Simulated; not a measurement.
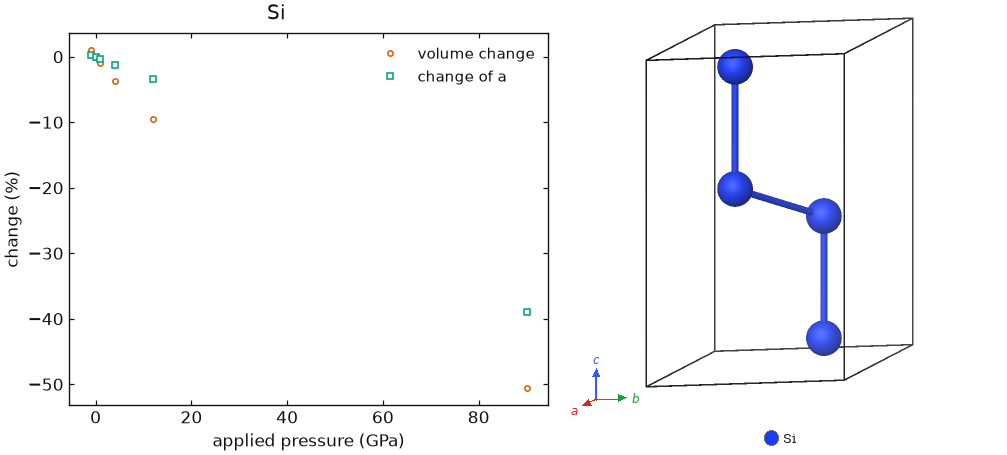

The plot gives the computed volume change and change of a against applied pressure for Si, space group P6_3/mmc (No. 194). The conventional cell is drawn beside the plot.

Starting cell:
```
Si
1.0
     3.80200    0.00000    0.00000
    -1.90100    3.29260    0.00000
     0.00000    0.00000    6.28910
Si
4
Direct
  0.33333 0.66667 0.06300
  0.66667 0.33333 0.56300
  0.33333 0.66667 0.43700
  0.66667 0.33333 0.93700
```

How it was computed, with an electronic-structure code: volume, enthalpy and cell of a crystal along a series of hydrostatic pressures at zero temperature, keeping its symmetry; changes are against the given cell; the k mesh follows the cell and the gap; plane waves with PAW datasets, Γ-centred k mesh. Level: LDA, no spin polarisation.

- wave cutoff: 420 eV
- occupations: Gaussian
- k mesh at zero pressure: 12×12×6
- smearing width at zero pressure: 0.02 eV

The change of b equals the change of a.

The points at applied pressure 25 GPa and 50 GPa are left out of the plot. What values does the calculation give there?

```json
{"applied pressure (GPa)": "25", "volume change (%)": "-16.44", "change of a (%)": "-6.03"}
{"applied pressure (GPa)": "50", "volume change (%)": "-25.29", "change of a (%)": "-10.04"}
```

Note: a crossing between the sampled k points may be missed; coarse k mesh; far from the equilibrium volume.

Timing: 8 timed runs behind this (inputs of 4 atoms) took 7.8 to 67 s of wall time each (median 16 s), on one thread of Arm Neoverse N1 or virtual AMD Turin (Zen 5). For example: LDA cell relaxation, 36 s. Launch command of the longest: `dft run input.yaml --threads 1 --pin off --max-ram 2560MiB --backend cpu --events-out ev --progress --plain --runs-dir out`. The hosts were shared, and the program was a development build.
